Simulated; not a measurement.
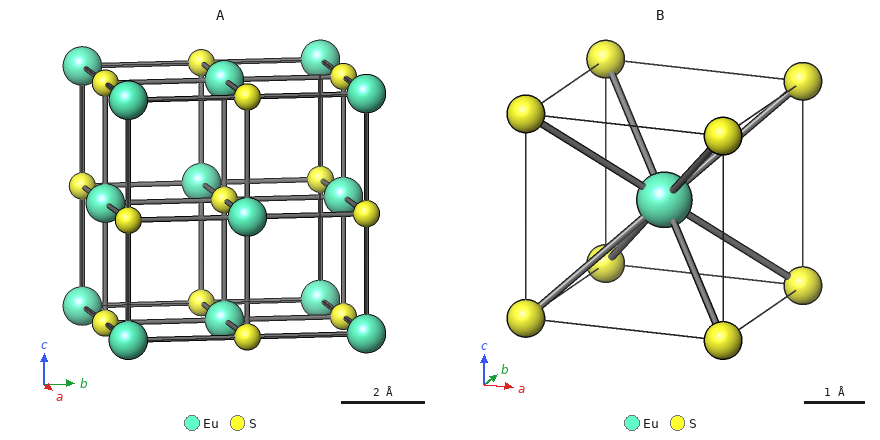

Two structures of EuS, each relaxed to rest (conventional cells in solid outline, small ones repeated, not to one scale). Method: DFT PBE, scalar-relativistic, plane waves, PAW, with collinear spins.

Question: Characterise the two forms.

Answer: A: rock salt (NaCl type), Fm-3m. B: caesium chloride (CsCl, B2) type, Pm-3m.

Question: Which of the two does the method prefer?

Answer: A is lower, by 342 meV/atom at this level of theory (energies at zero smearing). Volumes: A 25.0, B 22.9 Å³/atom.

One or both may be structure types tried for this composition rather than known phases.

Time and hardware: of two timed runs behind this (PBE cell relaxation), the shorter took 87 s of wall time and the longer 2.2 min, on one thread of Arm Neoverse V1. Shared hosts; development build.
